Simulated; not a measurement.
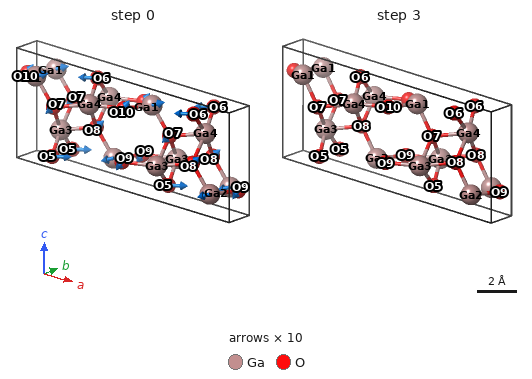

The structure of a crystal of Ga₂O₃ (set up in C2/m) before (left) and after (right) a relaxation, at one scale. The blue arrows give the displacements (the part carried along by the change of the cell is left out), 10 times their true length.

A ball-and-stick model of the conventional cell (2 times the calculation's cell), seen slightly off an axis. Lengths and directions refer to the drawn axes.

Case: volume × 0.91, shape and atoms relaxed.

Computed with an electronic-structure code, DFT PBE, scalar-relativistic, plane waves, PAW. (plane-wave cutoff 420 eV; k-point mesh 10 × 10 × 6; occupations gaussian; smearing width 0.02 eV; no spin polarisation; cell relaxed at fixed volume; force threshold 0.01 eV/Å; at most 30 steps)

Summarise the run.

Answer. The run was cut off at its time limit before it had confirmed the relaxation, so the last structure need not be the relaxed one. The largest moves relative to the cell, 0.11 Å, are those of O5 and O6. O5 goes along [2 0 1]. Largest moves by element: O 0.11 Å, Ga 0.07 Å. The drawn cell changes at constant volume: a 12.034 → 11.832 Å (−1.7 %), b 2.992 → 3.006 Å (+0.5 %), c 5.703 → 5.784 Å (+1.4 %), β 103.6° → 104.1°. Near-neighbour distances that change, for instance: Ga3–O5 1.914 → 1.938 Å, Ga1–O10 1.810 → 1.827 Å, Ga3–O8 1.981 → 1.997 Å, Ga1–O5 1.806 → 1.820 Å. Among the angles between lasting bonds that change: Ga1–O7–Ga4 114.8° → 108.8°, O6–Ga2–O8 119.0° → 123.3°, Ga1–O7–Ga3 122.3° → 124.9°. The space group stays C2/m (No. 12). Over 3 geometry steps the energy falls by 45.4 meV per cell of the calculation. The largest force component goes from 0.38 to 0.082 eV/Å. Pressure: 19.99 GPa at the start and 17.09 GPa at the end.

Time and hardware: the PBE fixed-volume relaxation behind this (10 atoms in its input) was stopped at its time limit after 2.1 min of wall time on 2 threads of Intel Xeon Platinum 8488C (Sapphire Rapids), with a peak memory of 0.92 GiB. Launch command: `dft run input.yaml --threads 2 --pin off --max-ram 5120MiB --backend cpu --events-out ev --progress --plain --runs-dir out`. The host was shared, so the time is rough. The program was a development build.
